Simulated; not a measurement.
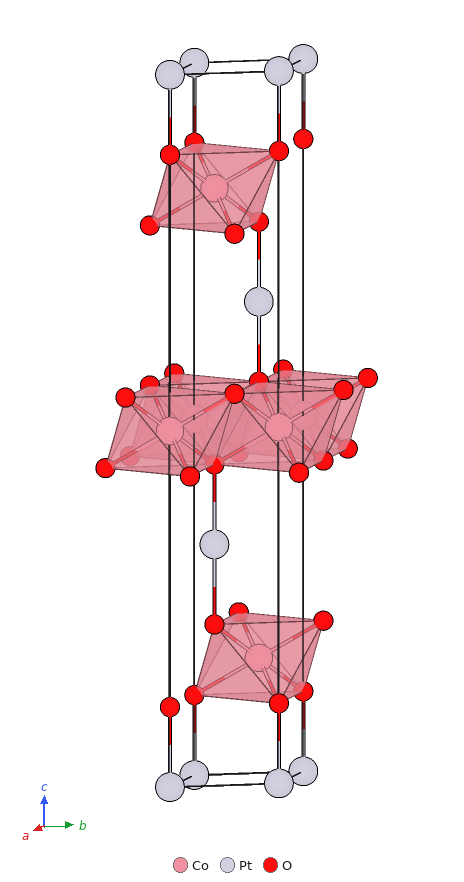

Polyhedral representation of a periodic structure, projected slightly off an axis. One conventional unit cell is framed, with atoms on its boundary repeated. A few atoms beyond the faces are included. Cell: a = 2.85 Å, b = 2.85 Å, c = 17.88 Å, α = 90.00°, β = 90.00°, γ = 120.00°.

The cell started as a structure listed in the Materials Project. Earlier steps of the study may have refined or changed the cell and positions. It went into a calculation with the program.

> In words:

Chemical formula CoPtO2. The structure has R-3m (No. 166) symmetry and a rhombohedral (trigonal R) lattice. Structure type: delafossite (3R) type. The cell has 12 atoms, namely 3 Co, 3 Pt, 6 O. The polyhedra are CoO6 octahedra; they share edges. About every Co there are six O in a distorted octahedral arrangement at about 1.9 Å. The neighbours of Pt are two O in a linear arrangement at about 2.0 Å. O is linked to three Co and one Pt in a distorted tetrahedral arrangement (about 1.9 Å to Co, 2.0 Å to Pt). Not all metal-metal contacts are counted.

Theory: DFT PBE, scalar-relativistic, plane waves, PAW. Numerical settings: a kinetic-energy cutoff of 420 eV, k-points about 0.14 Å⁻¹ apart, Gaussian smearing of 0.1 eV, no spin polarisation (a spin-restricted run, not always the ground state).

> Is the electronic structure metallic or gapped?

A metal: bands cross the Fermi level.

> What are the atomic charges by Bader's partition?

Co +1.36 e; Pt +0.46 e; O -0.91 e.

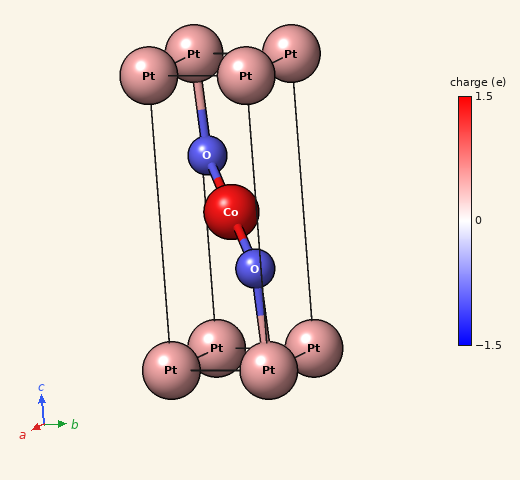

The atoms coloured by those charges. The run's cell of 4 atoms is drawn in a reduced setting, so axes and origin can differ from the first picture.

> Is this the optimised geometry for these settings?

Yes. All forces vanish to within 0.01 eV/Å. The pressure is 0.0 GPa, close to zero.

Cost: a run of the PBE single point behind this (4 atoms in its input) took 2.7 min of wall time on one thread of Intel Xeon Platinum 8259CL (Skylake/Cascade Lake), with a peak memory of 1.6 GiB. The command was `dft run input.yaml --threads 1 --pin off --max-ram 2560MiB --backend cpu --events-out ev --progress --plain --runs-dir out`. The host was shared with other jobs. The program was a development build.
